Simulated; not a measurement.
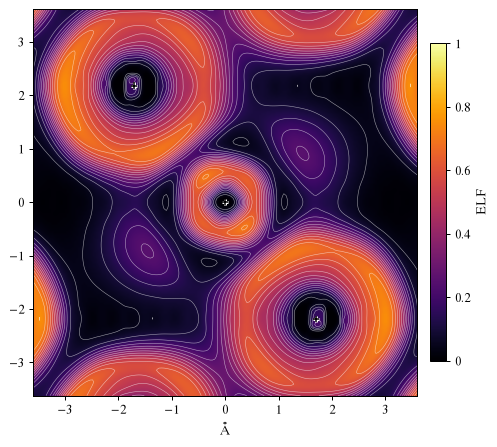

The ELF on a plane through atoms (crosses mark nuclei in the plane).

Theory: DFT PBE, scalar-relativistic, plane waves, PAW.

Candidates:
A. TiTe$_{2}$, a = 3.78 Å, b = 3.78 Å, c = 6.50 Å, α = 90.00°, β = 90.00°, γ = 120.00°. Space group P-3m1; computed without spin polarisation.
B. Li$_{2}$S, a = 3.94 Å, b = 3.94 Å, c = 5.71 Å, α = 90.00°, β = 90.00°, γ = 90.00°. Space group I4/mmm; changed on purpose from its base cell (strain -0.025 along x and y, +0.000 along z, atoms carried along); computed pressure about 2 GPa in this cell.

Question: Which system is this?

Answer: Candidate A: TiTe$_{2}$ on the (110) plane of the conventional cell, which holds Ti and Te. Ti–Te (2.77 Å): the ELF peaks at about 0.70 in the valence shell of Te, 1.2 Å from its nucleus, and is about 0.60 at the midpoint.

Of two timed runs behind this (PBE single point; inputs of 3 atoms), the shorter took 1.7 s of wall time and the longer 16 s, on one thread of Arm Neoverse V2. The hosts were shared, so the times are rough. The program was a development build.
